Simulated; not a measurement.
## Band-structure calculation of MnS

- system: MnS (Cmc2₁, 8 atoms in the cell)
- method: DFT r2SCAN, scalar-relativistic, plane waves, PAW, spin-polarised

The structure derives from an entry of the Crystallography Open Database. Figures and captions count atoms from 1; the log counts them from 0 in places.

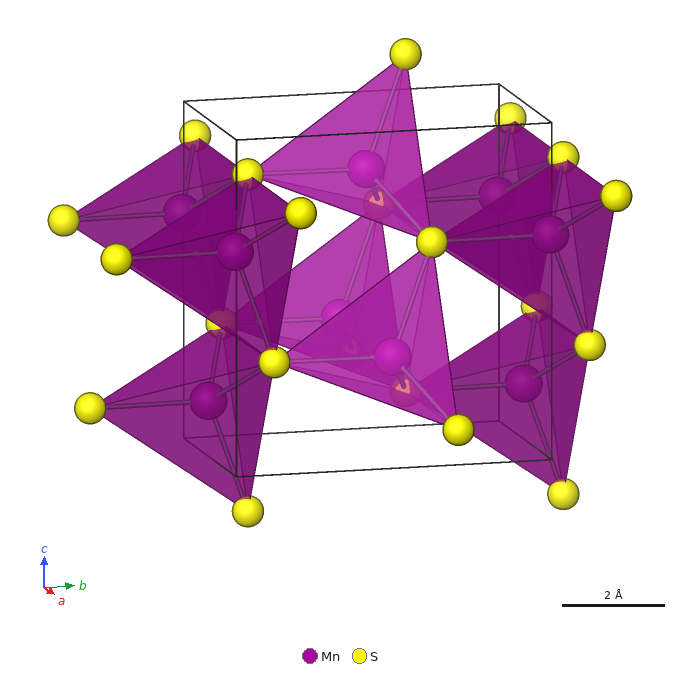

Figure 1. The structure as given in the input (polyhedral view of the cell of the calculation, seen slightly off an axis; polyhedra are completed across the faces of the cell).

**Key numbers**

| quantity | value |
| --- | --- |
| outcome | converged |
| space group (tolerance 0.01 Å) | Cmc2₁ (36) |
| electrons treated | 84 |
| free energy | −19248.1953 eV |
| Fermi energy | 7.730 eV |
| gap on the k-point mesh | 2.44 eV |
| gap on the band path | 2.44 eV |
| net moment of the cell | 0.00 μB |
| integrated absolute moment | 18.60 μB |
| pressure | 0.00 GPa |
| largest force (length of the vector) | 0.005 eV/Å |
| hardware | 4 threads of Intel Xeon @ 2.70GHz, 189 GiB of memory available, shared host |
| wall time | 3.4 min (CPU time 13 min) |
| peak memory | 2.8 GiB |

**Remarks**

Warnings of the run: no lower state was ruled out. Semilocal DFT without U tends to delocalise the d electrons of such compounds and to underestimate the gap.

**Input**
```yaml
crystal:
  lattice:
    - [-3.9445523494, 0.0, 0.0]
    - [0.0, 0.0, -6.4232722542]
    - [0.0, -6.755892984, 0.0]
  atoms:
    - { symbol: Mn, position: [0.0, -0.0051716247, -0.3312961033], spin: 4.55 }
    - { symbol: Mn, position: [-0.5, -0.5051716503, -0.1687039102], spin: -4.55 }
    - { symbol: S, position: [0.0, -0.3798283594, -0.3344046504] }
    - { symbol: S, position: [-0.5, -0.8798283656, -0.1655953367] }
    - { symbol: Mn, position: [0.5, -0.0051716503, 0.1687039102], spin: -4.55 }
    - { symbol: Mn, position: [0.0, -0.5051716247, 0.3312961033], spin: 4.55 }
    - { symbol: S, position: [0.5, -0.3798283656, 0.1655953367] }
    - { symbol: S, position: [0.0, -0.8798283594, 0.3344046504] }
basis:
  ecutwfc: 500
  ecutrho_ratio: 4
kpoints:
  mp_grid: { grid: [6, 4, 4] }
  band_path:
    path:
      - [[0.0, 0.0, 0.0], [0.0, 0.0, -1.0], [0.32954885, 0.0, -1.0]]
      - [[0.67045115, 0.0, 0.0], [0.0, 0.0, 0.0], [0.0, 0.5, 0.0], [0.67045115, 0.5, 0.0]]
      - [[0.32954885, 0.5, -1.0], [0.0, 0.5, -1.0], [0.0, 0.0, -1.0]]
      - [[0.0, 0.0, 0.0], [0.5, 0.0, -0.5], [0.5, 0.5, -0.5], [0.0, 0.5, 0.0], [0.0, 0.5, -1.0]]
    npoints: 14
hamiltonian:
  xc: r2scan
scf:
  occupations: { method: gaussian, width: 0.05 }
  n_extra_bands: 39
output:
  forces: true
  stress: true
  eigenvalues: true
  populations: true
  dos: { projected: true, de: 0.02, nscf_kmesh: { grid: [9, 6, 6] } }
  bader: true
magnetization:
  spin_polarized: true
checkpoint:
  read: start.run
  write: ck
  compress: false
  write_wavefunctions: false
  write_every: 100000
```

Run as:
```bash
dft run input.yaml --threads 4 --pin off --max-ram 10240MiB --backend cpu --events-out ev --progress --plain --runs-dir out
```

**What the program printed**
```
Warning: checkpoint.read: spin seed differs: saved e155208dac39…, current a804b4cccdf9…; the loaded state replaces the seed-built initial guess (but the starting_ns of a DFT+U solve that opens without the state's occupation matrices), so the run may converge into the producing seed's basin, or, where the symmetry group that follows from this deck's starting moments and starting_ns does not hold the saved magnetisation, lose that magnetisation at its first build. Where atoms have moved since the state was saved, this difference can also decide whether moments are moved with them. A self-consistent run of this deck without the state starts from its starting moments and, under a DFT+U term, its starting_ns
scf.n_extra_bands = 39 over 42 filled bands (N_el = 84.0): the run solves 81 bands
Engine: dft, x86_64-unknown-linux-gnu
Pseudopotentials: kind: paw
Pseudopotential: Mn, paw, valence charge 15, recommended cutoff 500 eV (meta_gga), Mn.paw
Pseudopotential: S, paw, valence charge 6, recommended cutoff 500 eV (meta_gga), S.paw
Functional definition: r2SCAN
  parameter k0 = 0.174
  parameter k1 = 0.065
  parameter a1 = 4.9479
  exchange = r2scan_x(k0 = k0, k1 = k1, a1 = a1)
  correlation = r2scan_c
Crystal: 8 atoms, lattice volume = 171.174 Å³
Basis set: ecut = 500 eV, 4357 PW (Γ), exchange–correlation on 120×192×200 points (64 copies of the dense FFT grid, shifted against one another)
Bands: 81, of which v1, the nominal top of the filled ones, is band 42 counted from 1 (41 counted from 0)
Symmetry: 4 space group operations
Space group: Pmc21 (ITA 26), of the structure as read, at distance tolerance 5.6e-5 Å
Magnetic group: BNS 26.76 (UNI 174), of the structure as read, at distance tolerance 5.6e-5 Å
k-points: 36 of 96 (time reversal used)
Non-local potential: Mn, projectors of the file, l = 0: 3, l = 1: 2, l = 2: 3, l = 3: 1
Non-local potential: S, projectors of the file, l = 0: 2, l = 1: 2, l = 2: 2
PAW form: soft (Blöchl's): semilocal exchange-correlation on the pseudo side does not see the compensation charge
PAW frozen core: Mn, regenerated for the run's functional (the file was generated under x = pbe(κ = 0.804, μ = 0.2195149727645171), c = pbe(β = 0.06672455060314922))
PAW frozen core: S, regenerated for the run's functional (the file was generated under x = pbe(κ = 0.804, μ = 0.2195149727645171), c = pbe(β = 0.06672455060314922))
PAW one-centre angular grid: Mn, 590 points (default); XC on 160 Gauss nodes
PAW one-centre angular grid: S, 302 points (default); XC on 160 Gauss nodes
Initial density: read from a saved state, or passed on in memory by an earlier SCF of this step, an earlier step, the calling program or the single point that the run made first
Stability of the state it starts from, as read at its close in the collinear treatment: not read, because the mixer in use, unlike msr1, does not test its closes by its own steps (another_mixer); its run was given moments
Starting moments: Σ|m| = 18.2 μB on 4 of 8 sites; this step starts from the density that it was given
Initial wavefunctions: pseudopotential atomic-orbital guess
Functional: x = r2scan, c = r2scan; τ floored in thin density (d = 2e-4 eV/Å³)
the translation (0.5, 0, 0.5) carries every atom to within crystal.symmetry.tolerance of an atom of its element with the starting moment reversed, but both spin channels are solved: the run starts from a saved state that isn't shown to keep it, or this solve from the single point that its walk made first
iter 1 solved again at ethr=1.54e-7 eV; its pass at ethr=3.10e-3 eV (dr2=1.29e-4 eV) is discarded
SCF iter   1: F=—  HF=-19248.195416 eV  |F-HF|=—  |Δ(HF+E_count)|=         —  Δρ=2.20e-7 (↑2.20e-7 ↓2.10e-7)  dr2=2.06e-10  dr2_τ=4.89e-12  dr2_m=5.33e-12  M=0.000 μB ∫|m|=18.597 μB  β_m=0.30  ethr=1.54e-7  ⟨swp⟩=5.3  Hψ=44323  notcnv=0  defer=3
eigensolver tolerance schedule: the retry pair's looser diagonalisation over-reported the residual by 627638.68 of it (diagonalisation noise at an unbounded share of the residual, at the tolerance the schedule requests for it); recorded, not acted on — ethr = c·dr2/N_el stays at c = 1.0e-1
preconditioner: auto → Resta (q_TF=auto, 2.423 Å⁻¹)  ε∞=3.5  [insulator: Δε(μ)=2.440 eV  Ē_g=12.901 eV  σ=0.050 eV  W_gap=1.00  n_scr=38 (ndim 8)  ℏωp=20.5 eV  f_vac=0.044  D(μ)=0.00/eV (n_scr^D=0)  ε∞_Penn≈3.5]
spin=Collinear: Resta preconditioning applied to the charge; magnetization (m = ρ↑ − ρ↓) channel mixes plain (no charge-response kernel on spin).
SCF iter   2: F=—  HF=-19248.195341 eV  |F-HF|=—  |Δ(HF+E_count)|=   7.47e-5  Δρ=8.66e-8 (↑8.66e-8 ↓8.19e-8)  dr2=1.91e-11  dr2_τ=3.49e-12  dr2_m=4.49e-12  M=0.000 μB ∫|m|=18.597 μB  β_m=0.30  ethr=1.00e-12  ⟨swp⟩=9.0  Hψ=23329  notcnv=0  κ⁻¹=1.0e0(r=1)
SCF iter   3: F=-19248.195341 eV  HF=-19248.195341 eV  |F-HF|=1.09e-11  |Δ(HF+E_count)|=  7.28e-12  Δρ=6.35e-8 (↑6.35e-8 ↓6.16e-8)  dr2=1.20e-11  dr2_τ=6.34e-13  dr2_m=2.38e-12  M=0.000 μB ∫|m|=18.597 μB  ethr=1.00e-12  ⟨swp⟩=1.0  Hψ=12030  notcnv=0
SCF 1 converged in 3 iterations: F = -19248.195341 eV  dr2 = 1.20e-11
  greatest PAW one-centre occupation: 1.005 electrons in one spin orbital (limit 2), on the Mn atom at site 4 (counted from 0), in its partial waves of l = 1
this state was not tested for a lower state beside it, because the mixer in use, unlike msr1, does not test its closes by its own steps (another_mixer; see scf.mixing.algorithm and scf.lower_state_search)
NSCF: frozen V_eff on 158 k-points
the translation (0.5, 0, 0.5) carries every atom to within crystal.symmetry.tolerance of an atom of its element with the starting moment reversed, but both spin channels are solved: the SCF whose density it solves on was not solved under it
NSCF: frozen V_eff on 80 k-points
the translation (0.5, 0, 0.5) carries every atom to within crystal.symmetry.tolerance of an atom of its element with the starting moment reversed, but both spin channels are solved: the SCF whose density it solves on was not solved under it
SCF converged after 3 iterations
Magnetization: 0.0000 μB (42.0000 up, 42.0000 down)
Absolute magnetization: 18.6008 μB (∫|ρ↑−ρ↓|, with the PAW one-centre terms)
Spin contamination: 9.5856 ħ² per cell (⟨S²⟩ above its minimum at these occupations)
Per-site moments (μB) at R_I (Å): [(4.136735054770828, 0.9890529624124932), (-4.1367350672457714, 0.9890529812476118), (-0.001406746637929603, 0.9890529624124932), (0.00140673128814425, 0.9890529812476118), (-4.136735067245773, 0.9890529812476118), (4.136735054770826, 0.9890529624124932), (0.0014067312881445085, 0.9890529812476118), (-0.0014067466379295251, 0.9890529624124932)]
Free energy (F): -19248.195341 eV
Harris-Foulkes:  -19248.195341 eV  (|F-HF|=1.09e-11)
Internal energy: -19248.195341 eV  (E = F + TS)
E sigma→0 (E₀):  -19248.195341 eV
Fermi energy:    7.729788 eV
--- Per-component energies (eV) ---
  E_band       = -1490.703461
  E_kinetic    = 1624.068295
  E_local      = -11119.743659  (includes V_loc(G=0)·N_el)
  E_nonlocal   = 1127.688402
  E_hartree    = 4573.380466
  E_xc         = -795.981169
  E_vxc        = -1008.946520  (∫ρ·V_xc dr)
  E_paw        = -7707.702648  (= ΣΔE_a)
  E_vpaw       = -1321.676129  (= ΣTr[D̂ρ^β])
  E_aug_tail   = -0.000014  (compensation charges beyond the density's cutoff)
  E_vtau       = 61.145514  (kinetic-family band-sum trace: ∫τ·v_τ [+ j·A + Jᵃ·Aᵃ] dr)
  E_ewald      = -6948.333774
  E_core_change = -1.571239  (= ΣΔE_core)
  E_smearing   = -0.000000  (= −TS)
  E_closure    = -0.000000  (closes the sum)
  Σ components = -19248.195341   (vs F -19248.195341, Δ=0.00e0)
--- Forces (eV/Å), atoms counted from 1 ---
  atom   1  Mn    -0.00000000     0.00027553     0.00504990
  atom   2  Mn     0.00000000    -0.00027584     0.00504932
  atom   3  S      0.00000000    -0.00152502    -0.00505961
  atom   4  S     -0.00000000     0.00152527    -0.00505913
  atom   5  Mn    -0.00000000     0.00027584     0.00504932
  atom   6  Mn     0.00000000    -0.00027553     0.00504990
  atom   7  S     -0.00000000    -0.00152527    -0.00505913
  atom   8  S     -0.00000000     0.00152502    -0.00505961
  max |Σ_I F_I| component: 3.90e-5 eV/Å
--- Stress (GPa, compression-positive) ---
        0.002731       0.000000       0.000000
        0.000000      -0.005458       0.000000
        0.000000       0.000000      -0.005811
  P = ⅓ Tr σ = -0.0028 GPa (-0.028 kbar)
--- Band table (eV; the first three rows and the last of 72) ---
  k-point 0 ↑: bands = ["-77.8071", "-77.8070", "-71.7640", "-71.7639", "-45.3061", "-45.3059", "-45.2919", "-45.2910", "-45.2844", "-45.2843", "-39.2821", "-39.2816", "-39.2776", "-39.2775", "-39.2696", "-39.2689", "-6.8855", "-6.1689", "-6.1539", "-5.9325", "1.8005", "1.9962", "2.2201", "2.6662", "2.7309", "2.7767", "2.8495", "3.0371", "3.3333", "3.3517", "3.4101", "3.8971", "4.1310", "4.2213", "4.3218", "5.0288", "5.4075", "5.8937", "6.1664", "6.1843", "6.4278", "6.4581", "8.9574", "9.4232", "9.4688", "9.6600", "9.7186", "9.8560", "9.9102", "10.5273", "10.6863", "10.7014", "10.9759", "11.4651", "12.5411", "12.5493", "13.2617", "14.3735", "14.5211", "14.5316", "14.8874", "15.2158", "15.5584", "15.7366", "15.7776", "16.2115", "16.3242", "17.6991", "17.8465", "18.8588", "19.0382", "19.2422", "19.4041", "19.7228", "19.9202", "20.3705", "20.4405", "20.7475", "21.0384", "21.0401", "21.8009"]
  k-point 1 ↑: bands = ["-77.8071", "-77.8070", "-71.7640", "-71.7639", "-45.3061", "-45.3059", "-45.2919", "-45.2910", "-45.2844", "-45.2843", "-39.2821", "-39.2816", "-39.2776", "-39.2775", "-39.2696", "-39.2689", "-6.7996", "-6.3033", "-6.1195", "-5.9395", "1.9205", "2.1021", "2.3623", "2.6106", "2.7308", "2.7586", "2.7733", "3.0279", "3.0686", "3.4145", "3.4173", "3.9101", "4.1315", "4.2334", "4.3289", "5.0237", "5.4139", "5.6756", "6.1059", "6.2399", "6.3397", "6.5000", "9.0905", "9.4651", "9.4868", "9.6965", "9.8247", "9.8644", "10.1497", "10.4760", "10.6522", "10.7795", "10.8996", "11.6616", "12.4020", "12.7924", "13.2574", "14.0911", "14.5972", "14.6561", "14.9430", "14.9434", "15.3358", "15.6829", "15.9597", "16.1198", "16.3862", "17.0883", "17.4340", "18.0596", "18.4237", "19.1132", "19.6990", "19.7081", "19.9366", "20.1750", "20.3832", "20.9072", "21.7624", "21.9581", "22.3142"]
  k-point 2 ↑: bands = ["-77.8071", "-77.8070", "-71.7640", "-71.7639", "-45.3061", "-45.3059", "-45.2919", "-45.2910", "-45.2844", "-45.2843", "-39.2821", "-39.2816", "-39.2776", "-39.2775", "-39.2696", "-39.2689", "-6.5792", "-6.5678", "-6.0186", "-6.0174", "2.2052", "2.2248", "2.2957", "2.6689", "2.7166", "2.7309", "2.7417", "2.7699", "3.0617", "3.3722", "3.4247", "3.9231", "4.1325", "4.2782", "4.3040", "5.0184", "5.3582", "5.5508", "6.0313", "6.2723", "6.2846", "6.5096", "9.2665", "9.4477", "9.4714", "9.7896", "9.9242", "9.9320", "10.4354", "10.4480", "10.5516", "10.7987", "11.1604", "11.3311", "12.4372", "12.9856", "13.3167", "13.9471", "14.4771", "14.6160", "14.8184", "15.0520", "15.5257", "15.5354", "16.1283", "16.3156", "16.6865", "16.6948", "16.8418", "17.0784", "17.7697", "17.7795", "20.0042", "20.0141", "20.2428", "20.5614", "21.3498", "21.3697", "21.8074", "21.8928", "22.7919"]
  k-point 35 ↓: bands = ["-77.8070", "-77.8070", "-71.7639", "-71.7639", "-45.3058", "-45.3058", "-45.2914", "-45.2914", "-45.2863", "-45.2863", "-39.2816", "-39.2816", "-39.2808", "-39.2808", "-39.2689", "-39.2689", "-6.0536", "-6.0536", "-6.0485", "-6.0485", "1.7045", "1.7045", "1.8641", "1.8641", "2.8525", "2.8525", "3.1019", "3.1019", "3.3596", "3.3596", "3.7047", "3.7047", "4.2569", "4.2569", "4.7192", "4.7192", "5.2325", "5.2325", "5.6026", "5.6026", "5.9809", "5.9809", "9.1243", "9.1243", "9.4208", "9.4208", "9.4278", "9.4278", "9.7439", "9.7439", "10.1833", "10.1833", "11.9536", "11.9536", "12.1376", "12.1376", "13.8112", "13.8112", "14.1502", "14.1502", "15.9412", "15.9412", "16.3711", "16.3711", "16.3834", "16.3834", "16.7792", "16.7792", "19.1802", "19.1802", "19.5708", "19.5708", "20.3952", "20.3952", "20.5815", "20.5815", "21.8039", "21.8039", "21.8951", "21.8951", "23.2718"]
--- Löwdin populations: 8 sites ---
  site symbol       q [e]    m [muB]
     0     Mn     13.9338     4.5149
     1     Mn     13.9338    -4.5149
     2      S      6.9192     0.0004
     3      S      6.9192    -0.0004
     4     Mn     13.9338    -4.5149
     5     Mn     13.9338     4.5149
     6      S      6.9192    -0.0004
     7      S      6.9192     0.0004
  spilling = 0.006999 (of n_electrons = 84.000000)
--- Bader charges: 8 sites ---
  site symbol  charge [e]  shift [e]    m [muB]
     0     Mn      1.2260     0.0006     4.4440
     1     Mn      1.2261     0.0006    -4.4440
     2      S     -1.2260     0.0006    -0.0022
     3      S     -1.2260     0.0006     0.0022
     4     Mn      1.2260     0.0006    -4.4440
     5     Mn      1.2261     0.0006     4.4440
     6      S     -1.2260     0.0006     0.0022
     7      S     -1.2260     0.0006    -0.0022
  estimated error of the sums over rays = 3.2e-4 e
```

**File bader_charges.tsv**
```
# site	symbol	x_ang	y_ang	z_ang	partial_charge_e	electrons	volume_ang3	relative_density_drop	shared_charge_e	partial_wave_shift_e	spin_moment_mub
# quadrature_error_electrons = 3.2e-4
0	Mn	0.0000	2.2382	0.0332	1.22604	23.77396	13.84	-	1.22604	0.00064	4.44401
1	Mn	1.9723	1.1397	3.2449	1.22605	23.77395	13.84	-	1.22605	0.00064	-4.44401
2	S	0.0000	2.2592	2.4397	-1.22605	17.22605	28.95	-	-1.22605	0.00064	-0.00216
3	S	1.9723	1.1187	5.6514	-1.22604	17.22604	28.95	-	-1.22604	0.00064	0.00217
4	Mn	-1.9723	-1.1397	0.0332	1.22604	23.77396	13.84	-	1.22604	0.00064	-4.44401
5	Mn	0.0000	-2.2382	3.2449	1.22605	23.77395	13.84	-	1.22605	0.00064	4.44401
6	S	-1.9723	-1.1187	2.4397	-1.22605	17.22605	28.95	-	-1.22605	0.00064	0.00216
7	S	0.0000	-2.2592	5.6514	-1.22604	17.22604	28.95	-	-1.22604	0.00064	-0.00217
```

**File populations.tsv**
```
# site	symbol	l	j	q_up	q_dn
# orbitals = lowdin
# n_electrons = 84.000000
# spilling = 0.006999
0	Mn	0_3S	-	0.999709	0.999787
0	Mn	0_4S	-	0.291665	0.241725
0	Mn	1_3P	-	2.999251	2.998462
0	Mn	2_3D	-	4.933702	0.469501
1	Mn	0_3S	-	0.999787	0.999709
1	Mn	0_4S	-	0.241725	0.291665
1	Mn	1_3P	-	2.998462	2.999251
1	Mn	2_3D	-	0.469501	4.933702
2	S	0_3S	-	0.895611	0.895669
2	S	1_3P	-	2.564208	2.563722
3	S	0_3S	-	0.895669	0.895611
3	S	1_3P	-	2.563722	2.564208
4	Mn	0_3S	-	0.999787	0.999709
4	Mn	0_4S	-	0.241725	0.291665
4	Mn	1_3P	-	2.998462	2.999251
4	Mn	2_3D	-	0.469501	4.933702
5	Mn	0_3S	-	0.999709	0.999787
5	Mn	0_4S	-	0.291665	0.241725
5	Mn	1_3P	-	2.999251	2.998462
5	Mn	2_3D	-	4.933702	0.469501
6	S	0_3S	-	0.895669	0.895611
6	S	1_3P	-	2.563722	2.564208
7	S	0_3S	-	0.895611	0.895669
7	S	1_3P	-	2.564208	2.563722
```

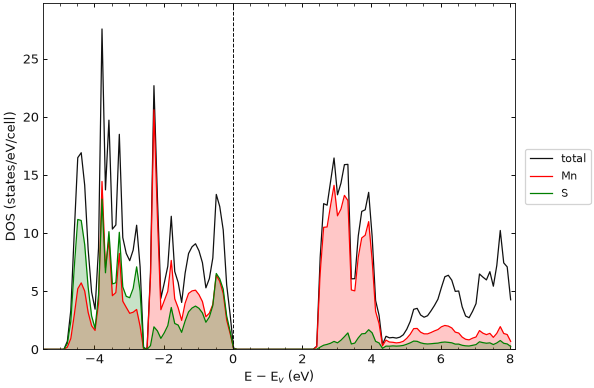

Figure 2. Density of states (projected on Löwdin-orthogonalised atomic shells), with energies from the valence-band top. There is a gap of 2.44 eV on the k-point mesh.

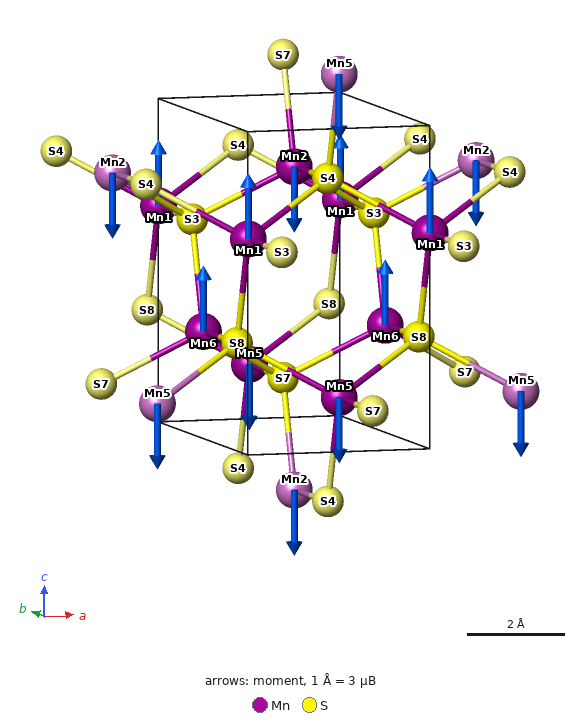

Figure 3. Magnetic moments of the sites as blue arrows (ball-and-stick view of the cell of the calculation, seen slightly off an axis; neighbours outside the cell are drawn fainter; atoms are numbered from 1 in the order of the input); small moments hardly show. The run is collinear, so the axis drawn is arbitrary. Site moments: Mn2, Mn5 (−4.14 μB); Mn1, Mn6 (4.14 μB). They are counted near the atoms and needn't add up to the moment of the cell.
